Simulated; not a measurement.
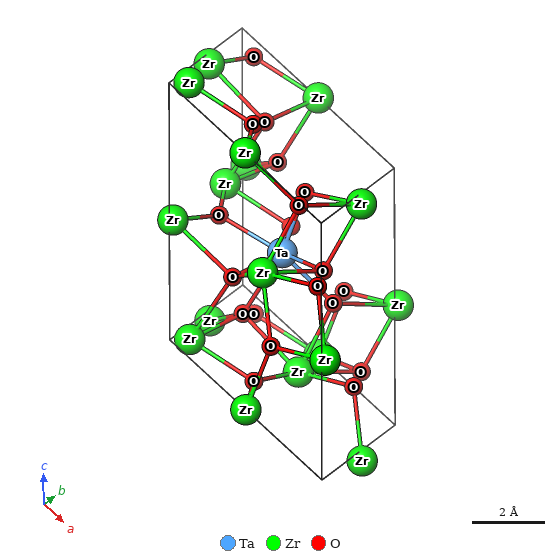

The image is a ball-and-stick drawing of a crystal, viewed slightly off an axis. One supercell is outlined, and atoms on its boundary appear in each equivalent place. The host is ZrO2, in a cell of 24 sites, and the cell carries a charge of +1.

### Spot the defect.

Tantalum on a zirconium site (a substitutional impurity). It is bonded to seven O at about 1.9 to 2.3 Å. Some metal-metal contacts may not be counted.

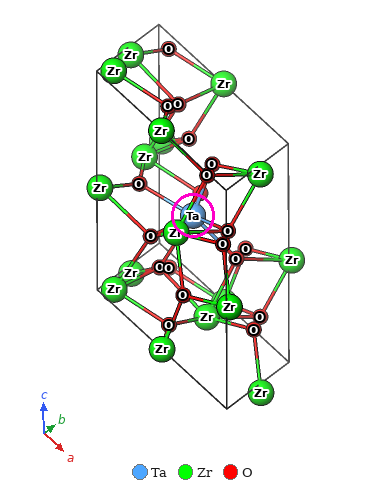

The same cell with a ring at the defect's site.

The atoms were relaxed in the host's cell with the program, DFT PBE, scalar-relativistic, plane waves, PAW.

Time and hardware: the PBE relaxation behind this needed 17 s of wall time on 8 threads of Arm Neoverse V2. Shared machine; development build.
